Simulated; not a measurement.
```
Ca Ge N
1.0
     4.81724    0.00000    0.00000
     0.00000    4.81724    0.00000
     0.00000    0.00000    4.69630
Ca Ge N
3 1 1
Direct
  0.00000 0.50000 0.50000
  0.50000 0.00000 0.50000
  0.50000 0.50000 0.00000
  0.00000 0.00000 0.00000
  0.50000 0.50000 0.50000
```

Space group P4/mmm; changed on purpose from its base cell (uniaxial strain along c, a, b and atoms relaxed: -2.0 %); computed without spin polarisation.

Level of theory: DFT r2SCAN, scalar-relativistic, plane waves, PAW.

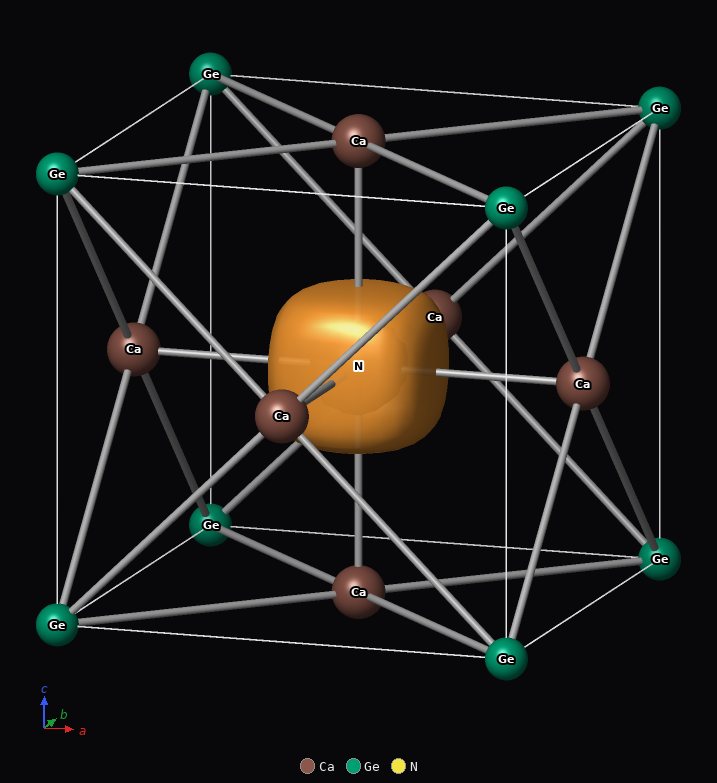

Ca3GeN. Isosurface of the electron localisation function at 0.75 (orange), seen slightly off an axis. Only the valence region is drawn (cores and ρ < 0.01 e/Å³ removed). Sticks mark near contacts.

Describe the localisation domains.

The ELF exceeds this value in one region wrapped around N (its valence shell), counted in one cell of 5 atoms. Regions shared between cells count once. Profiles from the grid: Ca–N (2.35 Å): the ELF peaks at about 0.80 in the valence shell of N, 0.6 Å from its nucleus, and is about 0.10 at the midpoint; no localised pair shows between them. Ca–Ge (3.36 Å): the ELF peaks at about 0.70 in the valence shell of Ge, 1.3 Å from its nucleus, and drops to about 0.05 between the two atoms.

Does the calculation make it a metal, or give it a gap?

It has no gap at the Fermi level at this level of theory.

Time and hardware: the r2SCAN cell relaxation behind this (5 atoms in its input) needed 3.1 min (wall time) on one thread of Arm Neoverse N1, with a peak memory of 0.71 GiB. The command was `dft run input.yaml --threads 1 --pin off --max-ram 2560MiB --backend cpu --events-out ev --progress --plain --runs-dir out`. The host was shared with other jobs. The program was a development build.
